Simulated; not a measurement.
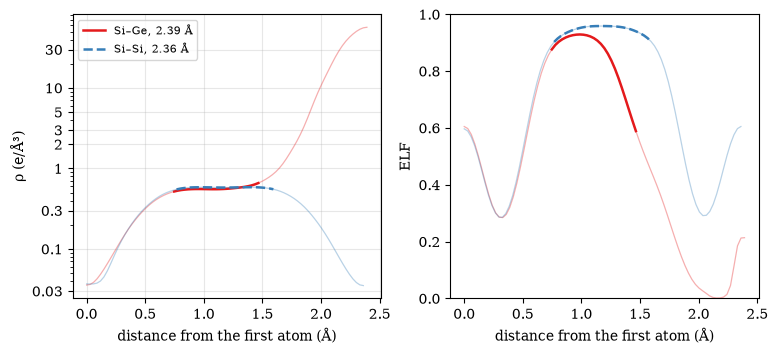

Si₇Ge. Valence electron density and ELF along straight lines between neighbouring atoms. Thin, pale parts lie inside the atomic spheres.

Space group P-43m; a cell that goes back to a database of computed crystals (as listed there, or changed since), not necessarily the ambient phase.

All numbers below come from DFT r2SCAN, scalar-relativistic, plane waves, PAW.

The density is the valence pseudo-density of a PAW calculation; it isn't the true density close to the nuclei.

```
Si Ge
1.0
    -5.46797    0.00000   -5.46797
     0.00000   -5.46797   -5.46797
    -5.46797   -5.46797    0.00000
Si Ge
14 2
Direct
  0.37378 0.37378 0.37378
  0.87378 0.87378 0.87378
  0.00000 0.50000 0.00000
  0.50000 0.00000 0.50000
  0.00000 0.00000 0.50000
  0.50000 0.50000 0.00000
  0.50000 0.00000 0.00000
  0.00000 0.50000 0.50000
  0.87865 0.37378 0.37378
  0.37865 0.87378 0.87378
  0.37378 0.37378 0.87865
  0.87378 0.87378 0.37865
  0.37378 0.87865 0.37378
  0.87378 0.37865 0.87378
  0.50000 0.50000 0.50000
  0.00000 0.00000 0.00000
```

### What kind of bonding do the profiles show?

Si–Ge (2.39 Å): the density is about 0.56 e/Å³ at the midpoint; the ELF peaks at about 0.95 between the atoms, as expected for a covalent bond.
Si–Si (2.36 Å): ρ at the midpoint is about 0.58 e/Å³; the ELF peaks at about 0.95 between the atoms: localised, covalent bonding.

Timing: the r2SCAN single point behind this (16 atoms in its input) took 18 s of wall time on 2 threads of Arm Neoverse V2, with a peak memory of 1.4 GiB. The command was `dft run input.yaml --threads 2 --pin off --max-ram 5120MiB --backend cpu --events-out ev --progress --plain --runs-dir out`. The host was shared, so the time is rough. The program was a development build.
